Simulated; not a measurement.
**Energy of TiAs along an even scaling of the cell**

System: TiAs (4 atoms in the cell).
Method: Kohn-Sham DFT of a periodic cell, LDA, built-in PAW, no spin polarisation.

The 5 runs differ only in the geometry, by an even scaling of the cell at fixed fractional positions. The structure derives from a Materials Project entry.

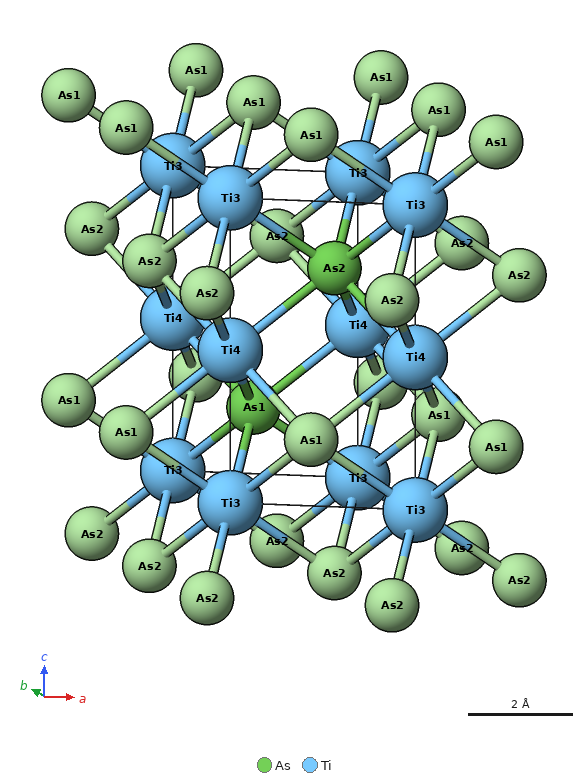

Figure 1. The structure of run 3 (ball-and-stick view of the cell of the calculation, seen slightly off an axis; neighbours outside the cell are drawn fainter; atoms are numbered from 1 in the order of the input).

### Input of run 3
```yaml
crystal:
  lattice:
    - [3.655487513, 0.0, 0.0]
    - [-1.8277437565, 3.1657450495, 0.0]
    - [0.0, 0.0, 5.9832385263]
  atoms:
    - { symbol: As, position: [0.3333333333, 0.6666666667, 0.25] }
    - { symbol: As, position: [0.6666666667, 0.3333333333, 0.75] }
    - { symbol: Ti, position: [0.0, 0.0, 0.0] }
    - { symbol: Ti, position: [0.0, 0.0, 0.5] }
hamiltonian:
  xc: lda
  pseudopotentials: { kind: paw }
kpoints:
  mp_grid: { grid: [8, 8, 5] }
scf:
  occupations: { method: fermi_dirac, width: 0.05 }
output:
  forces: true
  stress: true
  eigenvalues: true
```

Command:
```bash
dft run input.yaml --threads 2 --pin off --max-ram 5632MiB --backend cpu --events-out ev --progress --plain --runs-dir out
```

Run 4 differs from it as follows:
```diff
-    - [3.655487513, 0.0, 0.0]
-    - [-1.8277437565, 3.1657450495, 0.0]
-    - [0.0, 0.0, 5.9832385263]
+    - [3.7286165757, 0.0, 0.0]
+    - [-1.8643082878, 3.2290766755, 0.0]
+    - [0.0, 0.0, 6.1029349071]
```

### Results, with one run withheld

```tsv
run	volume per atom (Å³)	free energy per atom, from the lowest run given (meV)	pressure (GPa)
1	16.603	0.00	0.93
2	16.957	1.15	−1.92
3	17.310	8.25	−4.47
4	18.370	?	?
5	18.723	84.52	−12.24
```

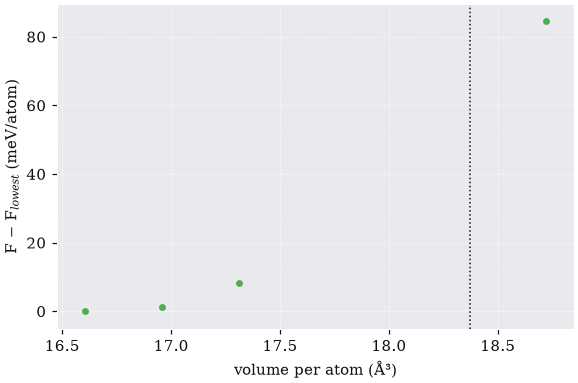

Figure 2. Free energy per atom of the runs given; the dotted line marks run 4.

What should run 4 give?

A quadratic polynomial in V^(−2/3) (the Birch–Murnaghan form), fitted to the 4 runs given, misses them by at most 0.02 meV per atom. With x = V^(−2/3) − 0.14911 Å⁻², it reads F = 9.9071 − 5277.4 x + 6.8121e+05 x² (meV per atom). At run 4 it gives 59.22 meV per atom, and the run itself gives 59.28. The slope of the fit gives a pressure −dF/dV of −10.64 GPa there, and the run prints −10.61 GPa. The fit has its minimum at 16.712 Å³ per atom, where V d²F/dV² gives 136 GPa. Cell shape and fractional positions are held, so this is the stiffness under even scaling; the relaxed bulk modulus wasn't computed.

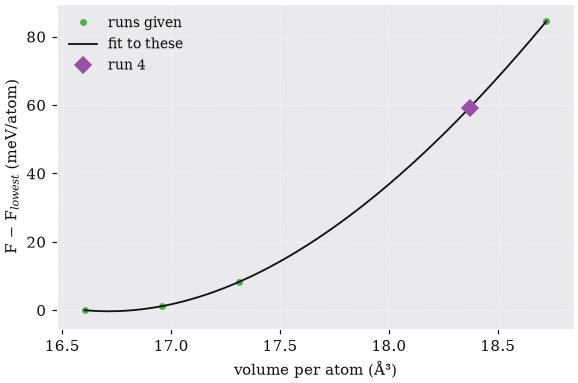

Figure 3. The fit and the withheld run.

### Output, shortened to warnings, some set-up lines, iterations and results (run 4)
```
Basis set: ecut = 420 eV, 1425 PW (Γ)
Symmetry: 24 space group operations
k-points: 30 of 320
Initial density: superposition of atomic densities (neutral atoms: chi_scale 0, normalization atom), corrected by the library's trained network
[...]
SCF iter   1: F=—  HF=-14451.710700 eV  |F-HF|=—  |Δ(HF+E_count)|=         —  Δρ=4.92e-3  dr2=9.51e-3  ethr=1.77e-3  ⟨swp⟩=5.7  Hψ=3421  notcnv=0
SCF iter   2: F=—  HF=-14451.708315 eV  |F-HF|=—  |Δ(HF+E_count)|=   2.38e-3  Δρ=2.83e-3  dr2=3.77e-3  ethr=1.76e-5  ⟨swp⟩=1.7  Hψ=1363  notcnv=0
SCF iter   3: F=—  HF=-14451.707331 eV  |F-HF|=—  |Δ(HF+E_count)|=   9.84e-4  Δρ=5.31e-4  dr2=2.61e-4  ethr=6.98e-6  ⟨swp⟩=2.0  Hψ=1169  notcnv=0
SCF iter   4: F=—  HF=-14451.707243 eV  |F-HF|=—  |Δ(HF+E_count)|=   8.81e-5  Δρ=1.17e-4  dr2=1.38e-5  ethr=4.84e-7  ⟨swp⟩=3.0  Hψ=1671  notcnv=0
SCF iter   5: F=—  HF=-14451.707237 eV  |F-HF|=—  |Δ(HF+E_count)|=   5.93e-6  Δρ=5.91e-5  dr2=3.42e-6  ethr=2.56e-8  ⟨swp⟩=2.0  Hψ=1747  notcnv=0
SCF iter   6: F=—  HF=-14451.707235 eV  |F-HF|=—  |Δ(HF+E_count)|=   2.35e-6  Δρ=2.74e-5  dr2=5.88e-7  ethr=6.33e-9  ⟨swp⟩=2.0  Hψ=1723  notcnv=0
SCF iter   7: F=-14451.707235 eV  HF=-14451.707235 eV  |F-HF|=1.86e-9  |Δ(HF+E_count)|=   3.05e-8  Δρ=3.87e-6  dr2=1.35e-8  ethr=1.85e-10  ⟨swp⟩=3.0  Hψ=3638  notcnv=0
SCF 1 converged in 7 iterations: F = -14451.707235 eV  dr2 = 1.35e-8
SCF converged after 7 iterations
Free energy (F): -14451.707235 eV
Harris-Foulkes:  -14451.707235 eV  (|F-HF|=1.86e-9)
Internal energy: -14451.670627 eV  (E = F + TS)
E sigma→0 (E₀):  -14451.688931 eV
Entropy (-TS):   -0.036608 eV (-9.152 meV/atom)
Fermi energy:    12.366564 eV
--- Per-component energies (eV) ---
  E_band       = -750.987080
  E_kinetic    = 751.659638
  E_local      = -4857.997366  (includes V_loc(G=0)·N_el)
  E_nonlocal   = -1305.869698
  E_hartree    = 2477.913767
  E_xc         = -352.355903
  E_vxc        = -403.966942  (∫ρ·V_xc dr)
  E_paw        = -5506.151475  (= ΣΔE_a)
  E_vpaw       = 109.362533  (= ΣTr[D̂ρ^β])
  E_aug_tail   = 0.000228  (compensation charges beyond the density's cutoff)
  E_ewald      = -5663.672178
  E_core_change = 4.802361  (= ΣΔE_core)
  E_smearing   = -0.036608  (= −TS)
  E_closure    = -0.000000  (closes the sum)
  Σ components = -14451.707235   (vs F -14451.707235, Δ=0.00e0)
--- Forces (eV/Å), atoms counted from 1 ---
  atom   1  As     0.00000000     0.00000000    -0.00000000
  atom   2  As    -0.00000000     0.00000000     0.00000000
  atom   3  Ti     0.00000000    -0.00000000    -0.00000000
  atom   4  Ti    -0.00000000     0.00000000     0.00000000
  max |Σ_I F_I| component: 6.84e-30 eV/Å
--- Stress (GPa, compression-positive) ---
      -10.683336      -0.000000       0.000000
        0.000000     -10.683336       0.000000
        0.000000       0.000000     -10.474251
  P = ⅓ Tr σ = -10.6136 GPa (-106.136 kbar)
```

Time and hardware: 5 timed runs behind this (LDA single point; inputs of 4 atoms) took 2.4 to 2.9 s of wall time each (median 2.7 s), on 2 threads of Intel Xeon at 2.7 GHz. The hosts were shared, so the times are rough. The program was a development build.
